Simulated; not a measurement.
# YAs (Fm-3m): all-electron equation of state from a Python script

Where is the equilibrium volume of YAs (Fm-3m) with all electrons, and how stiff is it? The task is an all-electron equation of state, for YAs (Fm-3m).

The COD entry's cell or inner coordinates are ideal or old and differ from later refinements, so a difference from it is no clean test against experiment.

Program: an electronic-structure code through its Python package. Level of theory: DFT PBEsol, all-electron LAPW. These are calculated values, not measurements.

### Step 1. The system

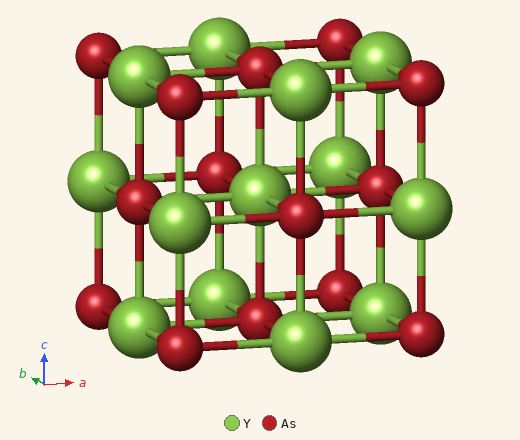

The starting structure, viewed slightly off an axis; yttrium green, arsenic red. The cell is the conventional one. Atoms on cell faces are repeated.

The script holds or builds the structure itself.

### Step 2. The code

The input, yas.py:

```python
import warnings

import dft as az
from ase.eos import EquationOfState
from ase.units import GPa
import numpy as np

vectors0 = np.array([
    [0.0, 2.905, 2.905],
    [2.905, 0.0, 2.905],
    [2.905, 2.905, 0.0],
])
sites = [
    ('Y', (0.5, 0.5, 0.5)),
    ('As', (0.0, 0.0, 0.0)),
]


def build(cell):
    crystal = az.Crystal(lattice=az.Lattice.of(cell))
    for symbol, position in sites:
        crystal = crystal.atom(symbol, position)
    return crystal

warnings.simplefilter('ignore', az.DeckWarning)

volumes, energies = [], []
for scale in np.linspace(0.94, 1.06, 5):
    cell = vectors0 * scale ** (1 / 3)
    job = build(cell).calculation()
    job = job.occupations('Fermi-Dirac').functional(az.Functional.PBESOL)
    job = job.kpoints(9, 9, 9).pseudopotentials('all_electron', lapw=True, basis_error=0.0005)
    rep = job.run(threads=1, pin='off').report
    volumes.append(abs(np.linalg.det(cell)) / len(sites))
    energies.append(rep['free_energy_ev'] / len(sites))
    print(f'{scale:.3f} {volumes[-1]:9.4f} A^3/atom {energies[-1]:16.5f} eV/atom  (estimated basis error {1000 * rep["lapw_basis_errors"]["total_ev_per_atom"]:.2f} meV/atom)')
v0, e0, bulk = EquationOfState(volumes, energies, eos='birchmurnaghan').fit()
print(f'V0 = {v0:.4f} A^3/atom, B0 = {bulk / GPa:.1f} GPa')
```

### Step 3. What the engine is handed

The engine receives this input (first run):

```yaml
crystal:
  lattice:
    - [0.0, 2.845697645818706, 2.845697645818706]
    - [2.845697645818706, 0.0, 2.845697645818706]
    - [2.845697645818706, 2.845697645818706, 0.0]
  atoms:
    - { symbol: "Y", position: [0.5, 0.5, 0.5] }
    - { symbol: As, position: [0.0, 0.0, 0.0] }
kpoints:
  mp_grid:
    grid: [9, 9, 9]
hamiltonian:
  xc: pbesol
  pseudopotentials:
    kind: all_electron
    lapw:
      basis_error: 0.0005
scf:
  occupations:
    method: fermi_dirac
```

### Step 4. Launch

Started as:

```bash
python yas.py
```

What it wrote:

```text
0.940   23.0444 A^3/atom     -76774.87368 eV/atom  (estimated basis error 0.15 meV/atom)
0.970   23.7799 A^3/atom     -76774.87922 eV/atom  (estimated basis error 0.15 meV/atom)
1.000   24.5154 A^3/atom     -76774.87309 eV/atom  (estimated basis error 0.15 meV/atom)
1.030   25.2508 A^3/atom     -76774.85695 eV/atom  (estimated basis error 0.15 meV/atom)
1.060   25.9863 A^3/atom     -76774.83225 eV/atom  (estimated basis error 0.16 meV/atom)
V0 = 23.7415 A^3/atom, B0 = 82.5 GPa
```

Run time: 49 s. Hardware: 1 thread of Arm Neoverse V1, shared host; peak memory 0.4 GiB.

### Step 5. What changed from run to run

The engine's inputs for some of the other runs:

Run 2, against run 1:

```diff
@@ -3,3 +3,3 @@
-    - [0.0, 2.845697645818706, 2.845697645818706]
-    - [2.845697645818706, 0.0, 2.845697645818706]
-    - [2.845697645818706, 2.845697645818706, 0.0]
+    - [0.0, 2.8756545593187206, 2.8756545593187206]
+    - [2.8756545593187206, 0.0, 2.8756545593187206]
+    - [2.8756545593187206, 2.8756545593187206, 0.0]
```

Run 3, against run 1:

```diff
@@ -3,3 +3,3 @@
-    - [0.0, 2.845697645818706, 2.845697645818706]
-    - [2.845697645818706, 0.0, 2.845697645818706]
-    - [2.845697645818706, 2.845697645818706, 0.0]
+    - [0.0, 2.905, 2.905]
+    - [2.905, 0.0, 2.905]
+    - [2.905, 2.905, 0.0]
```

Run 4, against run 1:

```diff
@@ -3,3 +3,3 @@
-    - [0.0, 2.845697645818706, 2.845697645818706]
-    - [2.845697645818706, 0.0, 2.845697645818706]
-    - [2.845697645818706, 2.845697645818706, 0.0]
+    - [0.0, 2.9337642469151364, 2.9337642469151364]
+    - [2.9337642469151364, 0.0, 2.9337642469151364]
+    - [2.9337642469151364, 2.9337642469151364, 0.0]
```

### Step 6. The engine's runs

One row for each of the 5 runs:

```tsv
run	volume (Å³/atom)	energy from run 2 (meV/atom)	SCF cycles	CPU time (s)
1	23.044	5.54	7	10
2	23.780	0.00	7	9.3
3	24.515	6.13	7	8.9
4	25.251	22.27	8	9.6
5	25.986	46.97	7	8.7
```

Energies are free energies F = E - TS of the smeared occupations. 

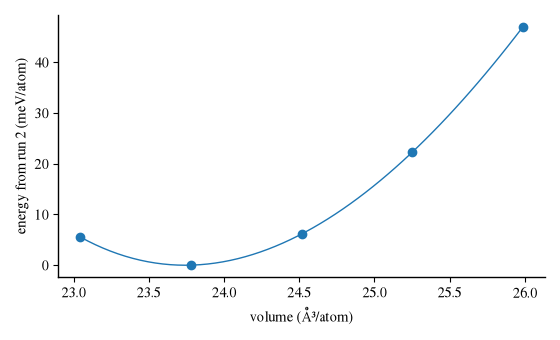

Energy against volume; the line is a third-order Birch-Murnaghan fit.

### Step 7. Results

| quantity | value |
| --- | --- |
| runs compared | 5 |
| range of energy | 46.97 meV/atom |
| lowest point, volume (Å³/atom) | 23.780 |
| equilibrium volume (fit) | 23.74 Å³/atom |
| bulk modulus (fit) | 83 GPa |

In words: A third-order Birch-Murnaghan fit through the 5 points has its minimum at 23.74 Å³ an atom, 3.2 % below the typed cell, with a bulk modulus of 83 GPa and dB/dP = 4.0. From that minimum the energy rises by 5.6 meV an atom on the compressed side and 47.0 meV on the expanded side. The window is off centre, so dB/dP is rough. What to keep in mind:
- All-electron totals depend on functional, relativistic treatment and basis; only differences at equal settings carry meaning.
- Spin is left out of this run.
- The mesh is modest for a metal, so energies can be off by several to tens of meV an atom and pressures by half a GPa or more; differences at equal mesh fare better.
- Of the deposited cell: the entry's cell lengths or inner coordinates differ somewhat from later room-temperature determinations.
